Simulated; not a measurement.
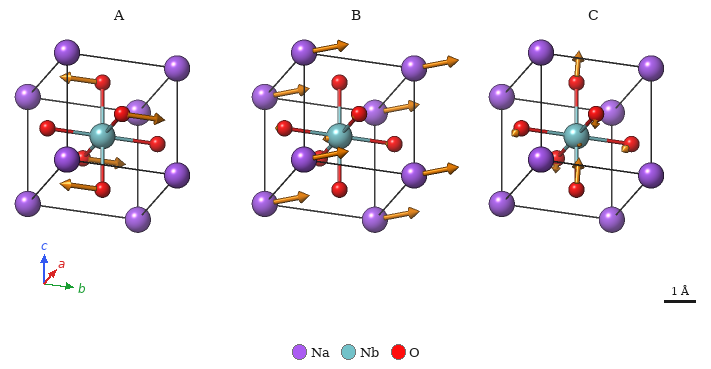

Modes of solid NaNbO$_{3}$ relaxed at 35 GPa, space group Pm-3m (No. 221), at the zone centre (one member of each degenerate set). Displacements are drawn as orange arrows; their common scale and sign are arbitrary. A ball-and-stick model of the cell of the calculation, seen from a free direction. Only the shorter bonds are drawn.

Computed with DFT PBE, scalar-relativistic, plane waves, PAW.

Frequencies are those without the non-analytic (LO–TO) term.

Question: Give the symmetry species and the selection rules of each.

Answer: A is T₂u, silent by symmetry (neither infrared- nor Raman-active) (135i cm⁻¹). B is T₁u, infrared-active by symmetry (161 cm⁻¹). C is T₁u, infrared-active by symmetry (735 cm⁻¹). The crystal has a centre of inversion, so no mode is both.

Timing: the PBE phonon run behind this took 7 min of wall time on one thread of Arm Neoverse N1. The host was shared, and the program was a development build.
